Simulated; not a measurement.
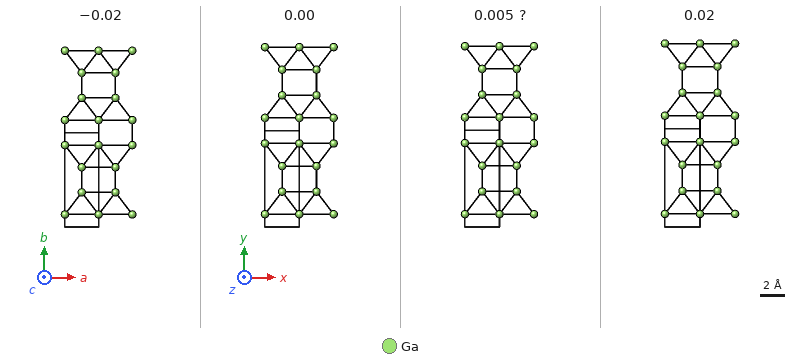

Solid Ga (Cmcm): the cell is strained equally along x and y, with the atoms kept at their fractional coordinates. x, y and z are the Cartesian axes of the input. A ball-and-stick model of the conventional cell (2 times the calculation's cell), repeated 1 × 1 × 1 with one cell outlined, repeated 2 × 2 × 2 with one cell outlined, seen along the c axis. Lengths and directions refer to the drawn axes.

These are results of DFT PBEsol, scalar-relativistic, plane waves, PAW, not measurements. Set-up: plane-wave cutoff 420 eV; k-point mesh 18 × 18 × 16; occupations gaussian; smearing width 0.15 eV; no spin polarisation. Energies (free energies at the smearing named) are counted from the cell as listed in its source, which wasn't relaxed.

```tsv
strain	E − E(ref) (meV/atom)
−0.0200	−7.4
−0.0150	−6.5
−0.0100	−4.9
−0.0050	−2.8
0.0000	0.0
0.0050	?
0.0100	7.1
0.0150	11.5
0.0175	13.9
0.0200	16.3
```

> One row is withheld. What is its energy?

A straight line between the two neighbours gives 3.6 meV/atom. A cubic through the four nearest rows (−0.0050, 0.0000, 0.0100, 0.0150) gives, with Lagrange weights, (−0.1667)(−2.8) + (0.6667)(0.0) + (0.6667)(7.1) + (−0.1667)(11.5) = 3.3 meV/atom. The calculation gives 3.3 meV/atom, so the cubic is right to the digits shown and the straight line 0.3 meV/atom too high, as the curve bends upwards here.

The whole profile:

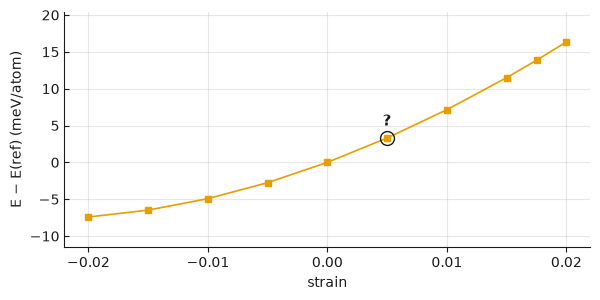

Run times: 10 of the runs behind this (PBEsol single point; inputs of 2 atoms) took 25 to 31 s of wall time each (median 27 s), on one thread of Arm Neoverse V1. Launch command: `dft run input.yaml --threads 1 --pin off --max-ram 2560MiB --backend cpu --events-out ev --progress --plain --runs-dir out`. The hosts were shared, so the times are rough. The program was a development build.
